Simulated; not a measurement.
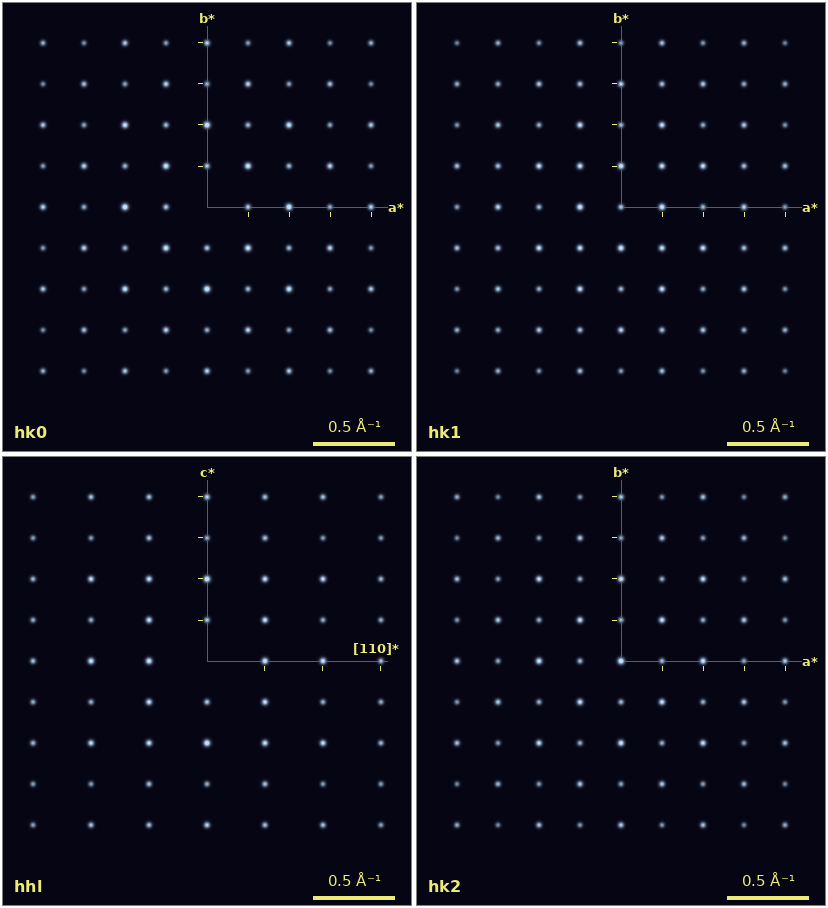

Four undistorted layers of reciprocal space, calculated for a single crystal (X-rays, kinematic |F|², B = 0.5 Å²). Tick marks count the reciprocal lattice steps of the conventional cell along each axis.

> What cell do the layers give?

a* = 0.255, b* = 0.255, c* = 0.255 Å⁻¹; the cell is cubic with a = 3.92 Å.

> Which reflection conditions do the layers show?

Reflections are present only under these conditions. hkl: no condition; hk0: no condition; hhl: no condition; h00: no condition. The lattice is primitive (P).

> Which space groups fit?

The intensities have Laue symmetry m-3m (the hk0 layer shows 4mm, hk1 shows 4mm). With these conditions the candidates are P432 (No. 207), P-43m (No. 215), Pm-3m (No. 221). Diffraction geometry alone does not choose among them; the structure has Pm-3m. The compound is TiPbO3. Structure: the geometry relaxed (final pressure about 3.3 GPa) with the program, DFT, PAW plane waves, r2scan+U.

Cost: the run behind this (10 atoms in its input) took 83 s of wall time on 2 threads of Intel Xeon Platinum 8259CL (Skylake/Cascade Lake). The host was shared with other jobs. The program was a development build.
